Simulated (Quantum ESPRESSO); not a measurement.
Relaxation of cell and atoms of AlP (part 1 of 4)

System: AlP (F-43m, 2 atoms in the cell).
Method: Kohn-Sham DFT of a periodic cell, PBEsol, SG15 PBE 1.2, no spin polarisation (Quantum ESPRESSO 7.5).

The structure derives from an entry of the Crystallography Open Database.

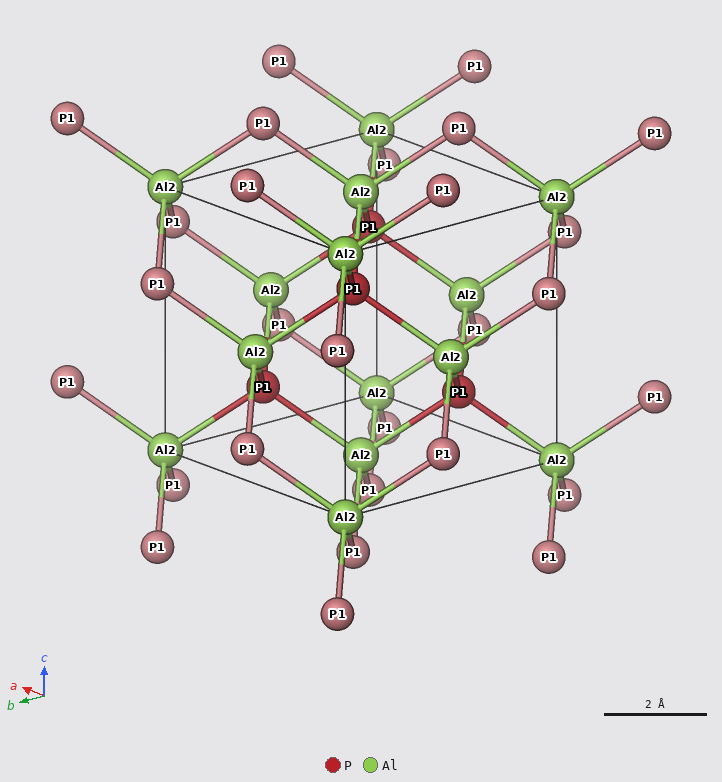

Fig. 1: The structure (ball-and-stick view of the cell 4 times as large as that of the calculation, set on its symmetry axes, seen at an oblique angle; neighbours outside the cell are drawn fainter; atoms are numbered from 1 in the order of the input). An atom can appear more than once, as a periodic image.

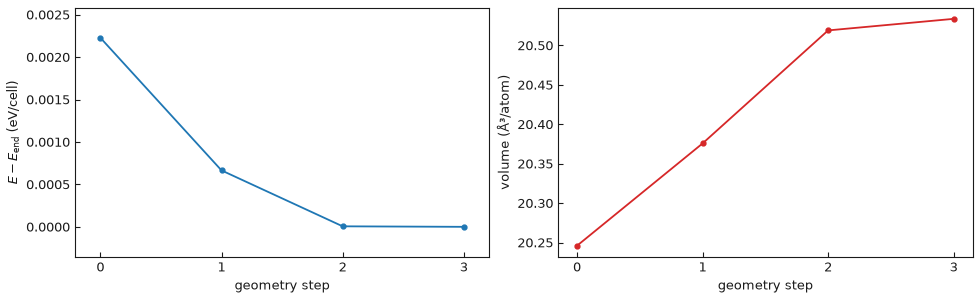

Fig. 2: Progress of the relaxation, step by step (steps are counted from 0). The atoms keep their places relative to the cell (all moves are under 0.005 Å). Cell: a = b = c 5.451 → 5.477 Å (+0.5 %). Volume +1.4 %. Among the contacts that change: P1–Al2 2.360 → 2.371 Å. The space group stays F-43m (No. 216). Over 3 geometry steps the energy falls by 2.2 meV per cell of the calculation. All forces vanish by symmetry, so only the cell relaxes. (Atoms are counted from 1 in the order of the input.)

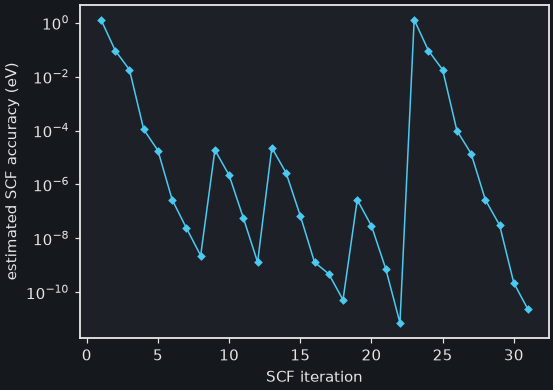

Fig. 3: Convergence of the self-consistent field: estimated SCF accuracy against the iteration. The field takes 31 iterations in all.

These pictures come from the run below.

The input
```
&CONTROL
  calculation = 'vc-relax'
  prefix = 'pwscf'
  outdir = './tmp'
  pseudo_dir = './pseudo'
  tprnfor = .true.
  tstress = .true.
  disk_io = 'low'
  nstep = 40
  forc_conv_thr = 0.0004
  etot_conv_thr = 1d-05
/
&SYSTEM
  ibrav = 0
  nat = 2
  ntyp = 2
  ecutwfc = 75
  nbnd = 14
  input_dft = 'pbesol'
  occupations = 'smearing'
  smearing = 'fd'
  degauss = 0.00367493
/
&ELECTRONS
  conv_thr = 4d-10
  electron_maxstep = 120
  mixing_beta = 0.5
/
&IONS
  ion_dynamics = 'bfgs'
/
&CELL
  cell_dynamics = 'bfgs'
  press = 0
  press_conv_thr = 0.3
/
ATOMIC_SPECIES
P     30.9738 P_ONCV_PBE-1.2.upf
Al    26.9815 Al_ONCV_PBE-1.2.upf
CELL_PARAMETERS bohr
   0.0000000000    5.1504485527    5.1504485527
   5.1504485527    0.0000000000    5.1504485527
   5.1504485527    5.1504485527    0.0000000000
ATOMIC_POSITIONS bohr
P      7.7256728290    7.7256728290    7.7256728290
Al     0.0000000000    0.0000000000    0.0000000000
K_POINTS automatic
8 8 8 0 0 0
```

Run as:
```bash
OMP_NUM_THREADS=1 pw.x -in pw.in > pw.out
```

Output
```
This program is part of the open-source Quantum ESPRESSO suite
     for quantum simulation of materials; please cite
         "P. Giannozzi et al., J. Phys.:Condens. Matter 21 395502 (2009);
         "P. Giannozzi et al., J. Phys.:Condens. Matter 29 465901 (2017);
         "P. Giannozzi et al., J. Chem. Phys. 152 154105 (2020);
          URL
     in publications or presentations arising from this work. More details at

     IMPORTANT: XC functional enforced from input :
     Exchange-correlation= PBESOL
                           (   1   4  10   8   0   0   0)
     Any further DFT definition will be discarded
     Please, verify this is what you really want

     Message from routine setup:
     using ibrav=0 with symmetry is DISCOURAGED, use correct ibrav instead

     G-vector sticks info
     --------------------
     sticks:   dense  smooth     PW     G-vecs:    dense   smooth      PW
     Sum        1099    1099    313                23973    23973    3839

     Using Slab Decomposition

     bravais-lattice index     =            0
     lattice parameter (alat)  =       7.2838  a.u.
     unit-cell volume          =     273.2531 (a.u.)^3
     number of atoms/cell      =            2
     number of atomic types    =            2
     number of electrons       =        16.00
     number of Kohn-Sham states=           14
     kinetic-energy cutoff     =      75.0000  Ry
     charge density cutoff     =     300.0000  Ry
     scf convergence threshold =      4.0E-10
     mixing beta               =       0.5000
     number of iterations used =            8  plain     mixing
     energy convergence thresh.=      1.0E-05
     force convergence thresh. =      4.0E-04
     press convergence thresh. =      3.0E-01
     Exchange-correlation= PBESOL
                           (   1   4  10   8   0   0   0)
     nstep                     =           40

     celldm(1)=   7.283834  celldm(2)=   0.000000  celldm(3)=   0.000000
     celldm(4)=   0.000000  celldm(5)=   0.000000  celldm(6)=   0.000000

     crystal axes: (cart. coord. in units of alat)
               a(1) = (   0.000000   0.707107   0.707107 )
               a(2) = (   0.707107   0.000000   0.707107 )
               a(3) = (   0.707107   0.707107   0.000000 )

     reciprocal axes: (cart. coord. in units 2 pi/alat)
               b(1) = ( -0.707107  0.707107  0.707107 )
               b(2) = (  0.707107 -0.707107  0.707107 )
               b(3) = (  0.707107  0.707107 -0.707107 )

     PseudoPot. # 1 for P  read from file:
     P_ONCV_PBE-1.2.upf
     Pseudo is Norm-conserving, Zval =  5.0
     Generated using ONCVPSP code by D. R. Hamann
     Using radial grid of  602 points,  4 beta functions with:
                l(1) =   0
                l(2) =   0
                l(3) =   1
                l(4) =   1

     PseudoPot. # 2 for Al read from file:
     Al_ONCV_PBE-1.2.upf
     Pseudo is Norm-conserving, Zval = 11.0
     Generated using ONCVPSP code by D. R. Hamann
     Using radial grid of  602 points,  4 beta functions with:
                l(1) =   0
                l(2) =   0
                l(3) =   1
                l(4) =   1

     atomic species   valence    mass     pseudopotential
     P                 5.00    30.97380     P ( 1.00)
     Al               11.00    26.98150     Al( 1.00)

     24 Sym. Ops. (no inversion) found

   Cartesian axes

     site n.     atom                  positions (alat units)
         1        P      tau(   1) = (   1.0606602   1.0606602   1.0606602  )
         2        Al     tau(   2) = (   0.0000000   0.0000000   0.0000000  )

     number of k points=    29  Fermi-Dirac smearing, width (Ry)=  0.0037
                       cart. coord. in units 2pi/alat
        k(    1) = (   0.0000000   0.0000000   0.0000000), wk =   0.0039062
        k(    2) = (   0.0883883   0.0883883  -0.0883883), wk =   0.0312500
        k(    3) = (   0.1767767   0.1767767  -0.1767767), wk =   0.0312500
        k(    4) = (   0.2651650   0.2651650  -0.2651650), wk =   0.0312500
        k(    5) = (  -0.3535534  -0.3535534   0.3535534), wk =   0.0156250
        k(    6) = (   0.1767767   0.0000000   0.0000000), wk =   0.0234375
        k(    7) = (   0.2651650   0.0883883  -0.0883883), wk =   0.0937500
        k(    8) = (   0.3535534   0.1767767  -0.1767767), wk =   0.0937500
        k(    9) = (  -0.2651650  -0.4419417   0.4419417), wk =   0.0937500
        k(   10) = (  -0.1767767  -0.3535534   0.3535534), wk =   0.0937500
        k(   11) = (  -0.0883883  -0.2651650   0.2651650), wk =   0.0937500
        k(   12) = (   0.0000000  -0.1767767   0.1767767), wk =   0.0468750
        k(   13) = (   0.3535534   0.0000000   0.0000000), wk =   0.0234375
        k(   14) = (   0.4419417   0.0883883  -0.0883883), wk =   0.0937500
        k(   15) = (  -0.1767767  -0.5303301   0.5303301), wk =   0.0937500
        k(   16) = (  -0.0883883  -0.4419417   0.4419417), wk =   0.0937500
        k(   17) = (   0.0000000  -0.3535534   0.3535534), wk =   0.0468750
        k(   18) = (   0.5303301  -0.0000000   0.0000000), wk =   0.0234375
        k(   19) = (  -0.0883883  -0.6187184   0.6187184), wk =   0.0937500
        k(   20) = (   0.0000000  -0.5303301   0.5303301), wk =   0.0468750
        k(   21) = (  -0.7071068   0.0000000   0.0000000), wk =   0.0117188
        k(   22) = (   0.3535534   0.1767767   0.0000000), wk =   0.0937500
        k(   23) = (  -0.2651650  -0.4419417   0.6187184), wk =   0.1875000
        k(   24) = (  -0.1767767  -0.3535534   0.5303301), wk =   0.0937500
        k(   25) = (  -0.1767767  -0.5303301   0.7071068), wk =   0.0937500
        k(   26) = (  -0.0883883  -0.4419417   0.6187184), wk =   0.1875000
        k(   27) = (   0.0000000  -0.3535534   0.5303301), wk =   0.0937500
        k(   28) = (  -0.7071068   0.1767767  -0.0000000), wk =   0.0468750
        k(   29) = (  -0.7071068   0.3535534   0.0000000), wk =   0.0234375

     Dense  grid:    23973 G-vectors     FFT dimensions: (  45,  45,  45)

     Initial potential from superposition of free atoms

     starting charge      15.8961, renormalised to      16.0000
     Starting wfcs are random

     Self-consistent Calculation

     iteration #  1     ecut=    75.00 Ry     beta= 0.50
     Davidson diagonalization with overlap
     ethr =  1.00E-02,  avg # of iterations =  8.2

     Threshold (ethr) on eigenvalues was too large:
     Diagonalizing with lowered threshold

     Davidson diagonalization with overlap
     ethr =  6.19E-04,  avg # of iterations =  1.7

     total energy              =    -151.43525844 Ry
     estimated scf accuracy    <       0.09568857 Ry

     iteration #  2     ecut=    75.00 Ry     beta= 0.50
     Davidson diagonalization with overlap
     ethr =  5.98E-04,  avg # of iterations =  2.0

     total energy              =    -151.44974976 Ry
     estimated scf accuracy    <       0.00683720 Ry

     iteration #  3     ecut=    75.00 Ry     beta= 0.50
     Davidson diagonalization with overlap
     ethr =  4.27E-05,  avg # of iterations =  2.6

     total energy              =    -151.44975074 Ry
     estimated scf accuracy    <       0.00132746 Ry

     iteration #  4     ecut=    75.00 Ry     beta= 0.50
     Davidson diagonalization with overlap
     ethr =  8.30E-06,  avg # of iterations =  3.2

     total energy              =    -151.44979261 Ry
     estimated scf accuracy    <       0.00000837 Ry

     iteration #  5     ecut=    75.00 Ry     beta= 0.50
     Davidson diagonalization with overlap
     ethr =  5.23E-08,  avg # of iterations =  3.4

     total energy              =    -151.44979664 Ry
     estimated scf accuracy    <       0.00000135 Ry

     iteration #  6     ecut=    75.00 Ry     beta= 0.50
     Davidson diagonalization with overlap
     ethr =  8.44E-09,  avg # of iterations =  2.0

     total energy              =    -151.44979694 Ry
     estimated scf accuracy    <       0.00000002 Ry

     iteration #  7     ecut=    75.00 Ry     beta= 0.50
     Davidson diagonalization with overlap
     ethr =  1.37E-10,  avg # of iterations =  2.1

     total energy              =    -151.44979694 Ry
     estimated scf accuracy    <          1.8E-09 Ry

     iteration #  8     ecut=    75.00 Ry     beta= 0.50
     Davidson diagonalization with overlap
     ethr =  1.13E-11,  avg # of iterations =  2.0

     End of self-consistent calculation

          k = 0.0000 0.0000 0.0000 (  2975 PWs)   bands (ev):

   -95.8896 -57.3819 -57.3819 -57.3819  -5.2769   6.3014   6.3014   6.3014
     9.5208  10.7981  10.7981  10.7981  15.1118  15.1118

          k = 0.0884 0.0884-0.0884 (  2990 PWs)   bands (ev):

   -95.8896 -57.3819 -57.3819 -57.3819  -5.1016   5.0489   6.1491   6.1491
     9.9365  11.0865  11.0865  11.3311  14.5963  14.5963

          k = 0.1768 0.1768-0.1768 (  2971 PWs)   bands (ev):

   -95.8896 -57.3821 -57.3819 -57.3819  -4.6072   3.0676   5.8485   5.8485
     9.5428  11.3895  11.3895  13.1649  14.5667  14.5667

          k = 0.2652 0.2652-0.2652 (  2986 PWs)   bands (ev):

   -95.8896 -57.3822 -57.3819 -57.3819  -3.9388   1.3973   5.6095   5.6095
     9.1626  11.1868  11.1868  14.3234  15.9756  15.9756

          k =-0.3536-0.3536 0.3536 (  2998 PWs)   bands (ev):

   -95.8896 -57.3823 -57.3819 -57.3819  -3.5563   0.6686   5.5231   5.5231
     9.0264  11.0389  11.0389  14.3891  17.8054  17.8056

          k = 0.1768 0.0000 0.0000 (  2986 PWs)   bands (ev):

   -95.8896 -57.3819 -57.3819 -57.3819  -5.0428   5.1680   5.8147   5.8147
    10.1624  10.6365  11.6002  11.6002  13.6536  15.4079

          k = 0.2652 0.0884-0.0884 (  2971 PWs)   bands (ev):

   -95.8896 -57.3820 -57.3819 -57.3819  -4.6524   3.6392   5.4385   5.5086
     9.9402  11.0267  11.9939  12.1956  14.0963  15.5613

          k = 0.3536 0.1768-0.1768 (  2997 PWs)   bands (ev):

   -95.8896 -57.3822 -57.3819 -57.3819  -4.0256   1.9495   5.0552   5.2269
     9.7192  11.1199  12.0816  12.6667  15.7792  16.6907

          k =-0.2652-0.4419 0.4419 (  3001 PWs)   bands (ev):

   -95.8896 -57.3822 -57.3820 -57.3820  -3.4880   0.8853   4.6772   5.2465
     9.6273  10.9059  11.7025  14.3202  16.2031  17.7829

          k =-0.1768-0.3536 0.3536 (  3005 PWs)   bands (ev):

   -95.8896 -57.3822 -57.3820 -57.3819  -3.6228   1.1320   4.5229   5.4811
     9.8012  11.0058  11.5347  14.4504  15.5147  16.8543

          k =-0.0884-0.2652 0.2652 (  2999 PWs)   bands (ev):

   -95.8896 -57.3821 -57.3820 -57.3819  -4.2523   2.4781   4.6719   5.8457
    10.1767  11.3410  11.5465  13.0085  13.8464  16.6729

          k = 0.0000-0.1768 0.1768 (  2984 PWs)   bands (ev):

   -95.8896 -57.3820 -57.3819 -57.3819  -4.8185   4.0749   5.2601   6.1553
    10.4981  10.9382  11.2355  12.2738  13.6618  15.1569

          k = 0.3536 0.0000 0.0000 (  2978 PWs)   bands (ev):

   -95.8896 -57.3821 -57.3819 -57.3819  -4.3769   3.3712   4.9803   4.9803
     9.0468  10.2779  13.3528  13.3528  14.2329  16.2902

          k = 0.4419 0.0884-0.0884 (  2994 PWs)   bands (ev):

   -95.8896 -57.3822 -57.3820 -57.3820  -3.8459   2.2717   4.3579   4.7131
     8.9336  10.1845  13.3188  13.7629  16.3402  17.3200

          k =-0.1768-0.5303 0.5303 (  3004 PWs)   bands (ev):

   -95.8896 -57.3822 -57.3820 -57.3820  -3.2884   1.3205   3.5701   4.7176
     8.9664  11.5297  13.1455  13.3741  17.0602  17.8787

          k =-0.0884-0.4419 0.4419 (  3007 PWs)   bands (ev):

   -95.8896 -57.3822 -57.3821 -57.3820  -3.1995   1.2126   3.1288   4.9888
     9.3069  12.3842  12.9599  13.9186  15.4453  15.6804

          k = 0.0000-0.3536 0.3536 (  3008 PWs)   bands (ev):

   -95.8896 -57.3822 -57.3820 -57.3819  -3.6847   1.8906   3.3973   5.4410
     9.9753  12.3135  12.4537  12.8507  13.8631  17.3359

          k = 0.5303-0.0000 0.0000 (  3010 PWs)   bands (ev):

   -95.8896 -57.3822 -57.3820 -57.3820  -3.4472   1.7256   4.3685   4.3685
     8.1079   9.0419  15.4535  15.4535  16.7190  17.7219

          k =-0.0884-0.6187 0.6187 (  3003 PWs)   bands (ev):

   -95.8896 -57.3822 -57.3820 -57.3820  -3.0193   1.1849   3.6461   4.3026
     8.2053   9.4784  15.5389  15.5921  17.5800  18.1715

          k = 0.0000-0.5303 0.5303 (  3004 PWs)   bands (ev):

   -95.8896 -57.3822 -57.3821 -57.3820  -2.9064   1.2005   2.7866   4.5297
     8.5975  11.3337  14.7255  15.0000  15.6130  16.0794

          k =-0.7071 0.0000 0.0000 (  3002 PWs)   bands (ev):

   -95.8896 -57.3823 -57.3820 -57.3820  -2.8758   0.9083   4.1522   4.1522
     7.7182   8.6445  17.3528  17.3530  18.2930  18.3659

          k = 0.3536 0.1768 0.0000 (  2995 PWs)   bands (ev):

   -95.8896 -57.3821 -57.3820 -57.3819  -4.1880   2.7499   4.3524   5.3641
    10.0636  11.0620  11.6581  13.0723  14.5964  17.0614

          k =-0.2652-0.4419 0.6187 (  3010 PWs)   bands (ev):

   -95.8896 -57.3822 -57.3820 -57.3820  -3.5744   1.6156   3.7773   4.9694
    10.1634  11.0105  12.2707  13.3596  15.7331  17.5986

          k =-0.1768-0.3536 0.5303 (  2990 PWs)   bands (ev):

   -95.8896 -57.3822 -57.3820 -57.3820  -3.2353   1.0395   3.6425   4.7768
    10.1630  10.7354  13.1468  13.9450  15.2464  17.6908

          k =-0.1768-0.5303 0.7071 (  2992 PWs)   bands (ev):

   -95.8896 -57.3822 -57.3820 -57.3820  -3.3385   1.6305   3.7326   4.2567
     9.1787  10.1140  13.1151  15.3949  16.4523  18.2207

          k =-0.0884-0.4419 0.6187 (  3007 PWs)   bands (ev):

   -95.8896 -57.3822 -57.3821 -57.3820  -2.9682   1.2736   3.0303   4.0837
     9.5788  11.4741  12.7401  14.6303  15.8431  18.2545

          k = 0.0000-0.3536 0.5303 (  3009 PWs)   bands (ev):

   -95.8896 -57.3822 -57.3821 -57.3820  -3.0966   1.4112   2.8728   4.4173
    10.0508  11.8460  12.4864  14.1956  15.3740  16.6129

          k =-0.7071 0.1768-0.0000 (  2998 PWs)   bands (ev):

   -95.8896 -57.3822 -57.3821 -57.3820  -2.8498   1.0786   3.5838   3.7285
     8.8259   9.7906  14.9018  15.2876  17.5029  18.2453

          k =-0.7071 0.3536 0.0000 (  3028 PWs)   bands (ev):

   -95.8896 -57.3822 -57.3821 -57.3820  -2.8231   1.3117   3.0428   3.4033
    10.5227  12.2189  12.3358  12.6032  17.5683  18.2463

     the Fermi energy is     7.0196 ev

!    total energy              =    -151.44979694 Ry
     estimated scf accuracy    <          1.7E-10 Ry
     smearing contrib. (-TS)   =      -0.00000000 Ry
     internal energy E=F+TS    =    -151.44979694 Ry

     The total energy is F=E-TS. E is the sum of the following terms:
     one-electron contribution =    -104.44656792 Ry
     hartree contribution      =      45.33110441 Ry
     xc contribution           =     -18.78706743 Ry
     ewald contribution        =     -73.54726601 Ry

     convergence has been achieved in   8 iterations

     Forces acting on atoms (cartesian axes, Ry/au):

     atom    1 type  1   force =     0.00000000    0.00000000    0.00000000
     atom    2 type  2   force =     0.00000000   -0.00000000    0.00000000

     Total force =     0.000000     Total SCF correction =     0.000000

     Computing stress (Cartesian axis) and pressure

          total   stress  (Ry/bohr**3)                   (kbar)     P=       12.54
   0.00008526  -0.00000000  -0.00000000           12.54       -0.00       -0.00
  -0.00000000   0.00008526   0.00000000           -0.00       12.54        0.00
  -0.00000000   0.00000000   0.00008526           -0.00        0.00       12.54

     BFGS Geometry Optimization
     Energy error            =      1.5E-04 Ry
     Gradient error          =      9.5E-29 Ry/Bohr
     Cell gradient error     =      1.3E+01 kbar

     number of scf cycles    =   1
     number of bfgs steps    =   0

     enthalpy           new  =    -151.4497969419 Ry

     new trust radius        =       0.0070469310 bohr
     new conv_thr            =       0.0000000004 Ry

     new unit-cell volume =    275.00419 a.u.^3 (    40.75142 Ang^3 )
     density =      2.36156 g/cm^3

CELL_PARAMETERS (bohr)
  -0.000000000   5.161426787   5.161426787
   5.161426787  -0.000000000   5.161426787
   5.161426787   5.161426787  -0.000000000

ATOMIC_POSITIONS (bohr)
P                7.7421401806        7.7421401806        7.7421401806
Al               0.0000000000       -0.0000000000        0.0000000000

     NEW-OLD atomic charge density approx. for the potential
     New effective cutoffs (rho, wfc):  297.86   74.67

     Self-consistent Calculation

     iteration #  1     ecut=    75.00 Ry     beta= 0.50
     Davidson diagonalization with overlap
     ethr =  1.00E-06,  avg # of iterations =  3.0

     Threshold (ethr) on eigenvalues was too large:
     Diagonalizing with lowered threshold

     Davidson diagonalization with overlap
     ethr =  9.33E-09,  avg # of iterations =  2.1
```

Cost: the PBEsol cell relaxation behind this (2 atoms in its input) needed 70 s on one thread of Arm Neoverse V2. The host was shared with other jobs.
